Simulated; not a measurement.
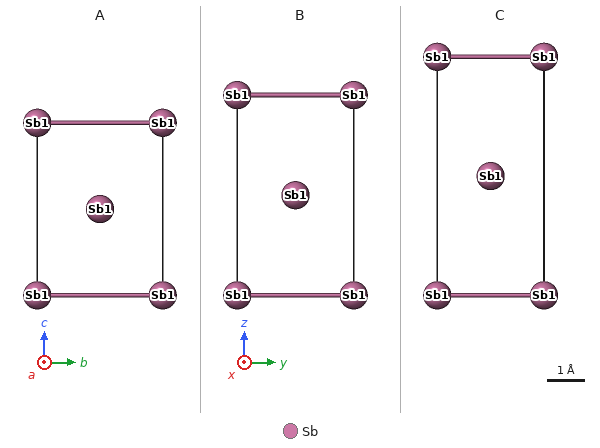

A scan of solid Sb (I4/mmm): the ratio of the cell's length along z to its lengths across, counted as 1 for the reference, is changed at fixed volume (a c/a path), with the atoms kept at their fractional coordinates. x, y and z are the Cartesian axes of the input. Style: ball-and-stick. Shown: the conventional cell (2 times the calculation's cell), along the a axis. Lengths and directions refer to the drawn axes.

Computed with DFT PBEsol, scalar-relativistic, plane waves, PAW. Settings: plane-wave cutoff 420 eV; k-point mesh 24 × 24 × 24; occupations gaussian; smearing width 0.15 eV; no spin polarisation. Energies (free energies at the smearing named) are counted from the cell as listed in its source, which wasn't relaxed.

Question: Order these geometries by energy, lowest first.

Answer: Lowest first: B (the relative ratio 1.00, 0.0 meV/atom), A (the relative ratio 0.80, 15.8 meV/atom), C (the relative ratio 1.30, 151.6 meV/atom). Over the whole scan: of the computed points the lowest is at the relative ratio 1.00, 0.0 meV/atom. The unrelaxed reference is under a pressure of −1.1 GPa. The distortion keeps the space group I4/mmm. At the relative ratio 1.30 the cell of the drawing goes a 3.153 → 2.889 Å, b 3.153 → 2.889 Å, c 5.424 → 6.461 Å.

Cost: 9 of the runs behind this (PBEsol single point) took 5.8 to 6.9 s of wall time each (median 5.9 s), on one thread (processor not recorded). The program was a development build.
